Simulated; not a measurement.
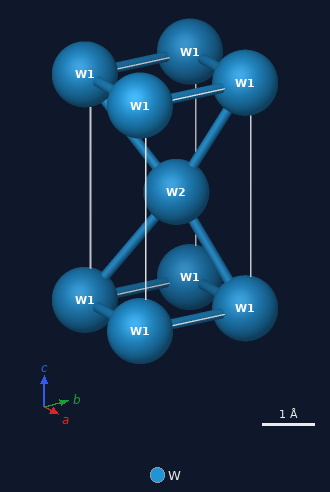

Fig. 1: The structure (ball-and-stick view of the cell of the calculation, seen slightly off an axis; atoms are numbered from 1 in the order of the input). An atom can appear more than once, as a periodic image.

**Mending a single-point calculation on W**

System: W (2 atoms in the cell).
Method of run A: DFT, PBE, plane waves, PAW, no spin polarisation.

The structure derives from an entry of the Crystallography Open Database. Some settings of this run were made unusual or wrong on purpose. Text and figures count atoms from 1; the logs count them from 0 in places.

### Input, run A
```yaml
crystal:
  lattice:
    - [-1.5917793224, 1.5917793224, 1.5917793224]
    - [1.5917793224, -1.5917793224, 1.5917793224]
    - [3.1835586449, 3.1835586449, 0.0]
  atoms:
    - { symbol: W, position: [-0.035337813, -0.035337813, 0.0] }
    - { symbol: W, position: [0.535337813, 0.535337813, 0.5] }
basis:
  ecutwfc: 420
kpoints:
  mp_grid: { grid: [1, 1, 1] }
hamiltonian:
  xc: pbe
scf:
  occupations: { method: gaussian, width: 0.15 }
  max_iter: 100
output:
  forces: true
  eigenvalues: true
  stress: true
```

Command:
```bash
dft run input.yaml --threads 2 --pin off --max-ram 5120MiB --backend cpu --events-out ev --progress --plain --runs-dir out
```

Hardware: 2 threads of AMD EPYC (Zen 3), 32 GiB of memory available, shared host.

### Output, shortened to warnings, some set-up lines, iterations and results (run A)
```
Basis set: ecut = 420 eV, 633 PW (Γ), exchange–correlation on 40×40×64 points (8 copies of the dense FFT grid, shifted against one another)
Symmetry: 8 space group operations
k-points: 1
Initial density: superposition of atomic densities (neutral atoms: chi_scale 0, normalization atom), corrected by the library's trained network
[...]
SCF iter   1: F=—  HF=-20771.685846 eV  |F-HF|=—  |Δ(HF+E_count)|=         —  Δρ=1.53e-1  dr2=4.83e0  ethr=1.77e-3  ⟨swp⟩=5.0  Hψ=76  notcnv=0
SCF iter   2: F=—  HF=-20770.318692 eV  |F-HF|=—  |Δ(HF+E_count)|=    1.37e0  Δρ=7.03e-2  dr2=8.36e-1  ethr=1.77e-3  ⟨swp⟩=3.0  Hψ=43  notcnv=0
SCF iter   3: F=—  HF=-20770.165966 eV  |F-HF|=—  |Δ(HF+E_count)|=   1.53e-1  Δρ=7.88e-3  dr2=1.15e-2  ethr=1.77e-3  ⟨swp⟩=2.0  Hψ=26  notcnv=0
SCF iter   4: F=—  HF=-20770.167237 eV  |F-HF|=—  |Δ(HF+E_count)|=   1.27e-3  Δρ=1.42e-3  dr2=3.98e-4  ethr=4.10e-5  ⟨swp⟩=2.0  Hψ=30  notcnv=0
SCF iter   5: F=—  HF=-20770.167284 eV  |F-HF|=—  |Δ(HF+E_count)|=   4.68e-5  Δρ=4.05e-4  dr2=2.52e-5  ethr=1.42e-6  ⟨swp⟩=2.0  Hψ=29  notcnv=0
SCF iter   6: F=—  HF=-20770.167283 eV  |F-HF|=—  |Δ(HF+E_count)|=   6.19e-7  Δρ=8.93e-5  dr2=9.38e-7  ethr=9.00e-8  ⟨swp⟩=2.0  Hψ=29  notcnv=0
SCF iter   7: F=-20770.167284 eV  HF=-20770.167284 eV  |F-HF|=2.95e-8  |Δ(HF+E_count)|=   8.55e-7  Δρ=1.50e-5  dr2=2.22e-8  ethr=3.57e-10  ⟨swp⟩=7.0  Hψ=84  notcnv=0
SCF 1 converged in 7 iterations: F = -20770.167284 eV  dr2 = 2.22e-8
SCF converged after 7 iterations
Free energy (F): -20770.167284 eV
Harris-Foulkes:  -20770.167284 eV  (|F-HF|=2.95e-8)
Internal energy: -20770.165186 eV  (E = F + TS)
E sigma→0 (E₀):  -20770.166235 eV
Entropy (-TS):   -0.002099 eV (-1.049 meV/atom)
Fermi energy:    22.565138 eV
--- Per-component energies (eV) ---
  E_band       = -142.628381
  E_kinetic    = 904.599506
  E_local      = -1276.634093  (includes V_loc(G=0)·N_el)
  E_nonlocal   = 16.243347
  E_hartree    = 473.212667
  E_xc         = -536.279619
  E_vxc        = -480.992504  (∫ρ·V_xc dr)
  E_paw        = -17128.306202  (= ΣΔE_a)
  E_vpaw       = -252.268963  (= ΣTr[D̂ρ^β])
  E_aug_tail   = -0.000119  (compensation charges beyond the density's cutoff)
  E_ewald      = -3223.000673
  E_smearing   = -0.002099  (= −TS)
  E_closure    = -0.000000  (closes the sum)
  Σ components = -20770.167284   (vs F -20770.167284, Δ=0.00e0)
--- Forces (eV/Å), atoms counted from 1 ---
  atom   1  W      0.00000000     0.00000000     2.24478759
  atom   2  W      0.00000000     0.00000000    -2.24478759
  max |Σ_I F_I| component: 5.17e-26 eV/Å
--- Stress (GPa, compression-positive) ---
      -28.110427      10.339337       0.000000
       10.339337     -28.110427       0.000000
        0.000000       0.000000     131.592380
  P = ⅓ Tr σ = 25.1238 GPa (251.238 kbar)
```

Q: What went wrong, and how is the input to be mended?

A: This input holds a deliberate fault: one k-point for a small cell (`kpoints.mp_grid.grid`). One point cannot sample the zone of a small cell. The program still converged, but the numbers can't be taken as results for the intended system. So coarse a mesh can miss the band edges, so the true gap of this method can be much smaller, or zero.

A run of the same system that converges differs from this input as follows (lines with − go, lines with + come):
```diff
-  mp_grid: { grid: [1, 1, 1] }
+  mp_grid: { grid: [22, 22, 14] }
-  max_iter: 100
```

### Output, shortened to warnings, some set-up lines, iterations and results (run B)
```
Basis set: ecut = 420 eV, 633 PW (Γ), exchange–correlation on 40×40×64 points (8 copies of the dense FFT grid, shifted against one another)
Symmetry: 8 space group operations
k-points: 1064 of 6776
Initial density: superposition of atomic densities (neutral atoms: chi_scale 0, normalization atom), corrected by the library's trained network
[...]
SCF iter   1: F=—  HF=-20769.495451 eV  |F-HF|=—  |Δ(HF+E_count)|=         —  Δρ=2.32e-3  dr2=7.94e-4  ethr=1.77e-3  ⟨swp⟩=5.0  Hψ=78434  notcnv=0
SCF iter   2: F=—  HF=-20769.496244 eV  |F-HF|=—  |Δ(HF+E_count)|=   7.93e-4  Δρ=1.39e-3  dr2=3.14e-4  ethr=2.83e-6  ⟨swp⟩=2.7  Hψ=42859  notcnv=0
SCF iter   3: F=—  HF=-20769.496273 eV  |F-HF|=—  |Δ(HF+E_count)|=   2.86e-5  Δρ=2.88e-4  dr2=1.97e-5  ethr=1.12e-6  ⟨swp⟩=2.0  Hψ=31546  notcnv=0
SCF iter   4: F=—  HF=-20769.496256 eV  |F-HF|=—  |Δ(HF+E_count)|=   1.62e-5  Δρ=9.51e-5  dr2=1.20e-6  ethr=7.04e-8  ⟨swp⟩=2.8  Hψ=32010  notcnv=0
SCF iter   5: F=-20769.496256 eV  HF=-20769.496256 eV  |F-HF|=5.22e-8  |Δ(HF+E_count)|=   1.92e-7  Δρ=1.99e-5  dr2=6.83e-8  ethr=4.30e-9  ⟨swp⟩=2.0  Hψ=33731  notcnv=0
SCF iter   6: F=-20769.496256 eV  HF=-20769.496256 eV  |F-HF|=2.05e-9  |Δ(HF+E_count)|=   2.98e-8  Δρ=4.05e-6  dr2=2.95e-9  ethr=2.44e-10  ⟨swp⟩=2.2  Hψ=70557  notcnv=0
SCF 1 converged in 6 iterations: F = -20769.496256 eV  dr2 = 2.95e-9
SCF converged after 6 iterations
Free energy (F): -20769.496256 eV
Harris-Foulkes:  -20769.496256 eV  (|F-HF|=2.05e-9)
Internal energy: -20769.485063 eV  (E = F + TS)
E sigma→0 (E₀):  -20769.490660 eV
Entropy (-TS):   -0.011193 eV (-5.596 meV/atom)
Fermi energy:    22.100769 eV
--- Per-component energies (eV) ---
  E_band       = -174.444537
  E_kinetic    = 899.804133
  E_local      = -1229.194785  (includes V_loc(G=0)·N_el)
  E_nonlocal   = 0.982594
  E_hartree    = 440.674300
  E_xc         = -533.806177
  E_vxc        = -477.484785  (∫ρ·V_xc dr)
  E_paw        = -17124.944342  (= ΣΔE_a)
  E_vpaw       = -249.899271  (= ΣTr[D̂ρ^β])
  E_aug_tail   = -0.000113  (compensation charges beyond the density's cutoff)
  E_ewald      = -3223.000673
  E_smearing   = -0.011193  (= −TS)
  E_closure    = 0.000000  (closes the sum)
  Σ components = -20769.496256   (vs F -20769.496256, Δ=0.00e0)
--- Forces (eV/Å), atoms counted from 1 ---
  atom   1  W      0.00000000     0.00000000     1.45701881
  atom   2  W     -0.00000000     0.00000000    -1.45701881
  max |Σ_I F_I| component: 4.44e-16 eV/Å
--- Stress (GPa, compression-positive) ---
        2.698877       2.644693       0.000000
        2.644693       2.698877      -0.000000
        0.000000      -0.000000       3.136002
  P = ⅓ Tr σ = 2.8446 GPa (28.446 kbar)
```

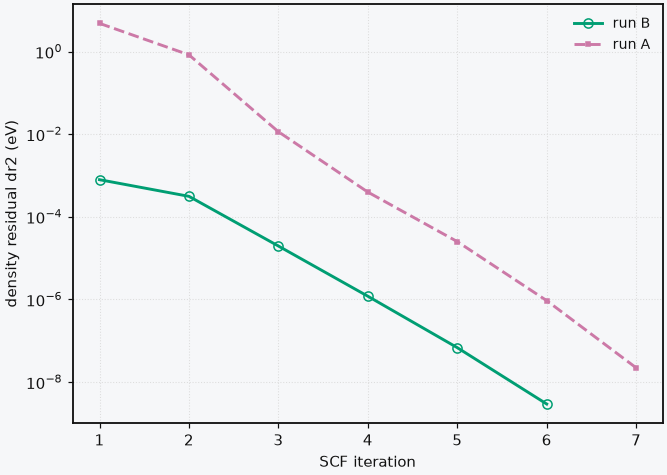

Fig. 2: Convergence of the two runs: density residual dr2 against the SCF iteration. Run B takes 6 iterations in all, and run A takes 7.

### The two runs side by side

| quantity | run A | run B |
| --- | --- | --- |
| outcome | converged | converged |
| free energy per atom (eV) | −10385.0836 | −10384.7481 |
| energy per atom, smearing taken to zero (eV) | −10385.0831 | −10384.7453 |
| gap on the mesh (eV) | 0.63 | 0.00 |
| pressure (GPa) | 25.12 | 2.84 |
| largest force (eV/Å) | 2.245 | 1.457 |
| SCF iterations | 7 | 6 |
| irreducible k-points | 1 | 1064 |
| plane waves at Γ | 633 | 633 |

The free energy of run B is 335.5 meV per atom higher, which comes mainly from the change of mesh; a solver setting shouldn't move a converged energy. The gap of 0.63 eV on the mesh closes. Between meshes this is a matter of sampling: the true gap is no larger than the smaller value. The pressure goes from 25.12 to 2.84 GPa. The largest force goes from 2.245 to 1.457 eV/Å. The SCF takes 6 iterations against 7. The irreducible k-points go from 1 to 1064.

Notes on run B: Spin–orbit coupling is left out, which matters for W.

Cost: of two timed runs behind this (inputs of 2 atoms), the shorter took 0.3 s of wall time and the longer 9.7 s, on 2 threads of AMD EPYC 7R43 (Zen 3). Of these: PBE single point, 9.7 s. The machines were shared, so the times are rough. The program was a development build.
